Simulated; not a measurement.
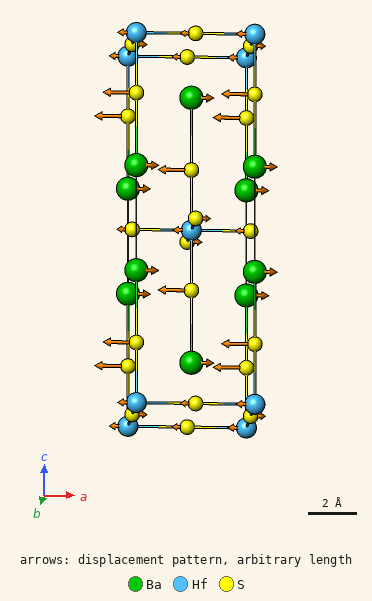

The lowest optical mode of crystalline Ba2HfS4, space group I4/mmm (No. 139), at the zone centre. The orange arrows give the relative displacements of the atoms. A ball-and-stick model of the conventional cell (2 times the calculation's cell), seen from a free direction. Lengths and directions refer to the drawn axes. Only the shorter bonds are drawn.

These are results of DFT PBE, scalar-relativistic, plane waves, PAW, not measurements. Settings: plane-wave cutoff 420 eV; k-point mesh 8 × 8 × 8; occupations gaussian; smearing width 0.05 eV; no spin polarisation.

Frequencies are those without the non-analytic (LO–TO) term.

Q: Is this crystal at a minimum with respect to the drawn distortion?

A: Yes: this softest mode has a real frequency, and so have all others here. That speaks for this wave vector alone: the rest of the zone isn't judged here. This is the E_u mode (doubly degenerate; one member of the set is drawn) at 47 cm⁻¹, the lowest optical level, infrared-active by symmetry. All motion is along a; the kinetic energy is shared as S 43 %, Ba 40 %, Hf 17 %.

Cost: the PBE phonon run behind this took 5.4 min on 2 threads of Arm Neoverse V2, with a peak memory of 1.3 GiB. Command: `dft run input.yaml --threads 2 --pin off --max-ram 5120MiB --backend cpu --events-out ev --progress --plain --runs-dir out`. The host was shared, so the time is rough. The program was a development build.
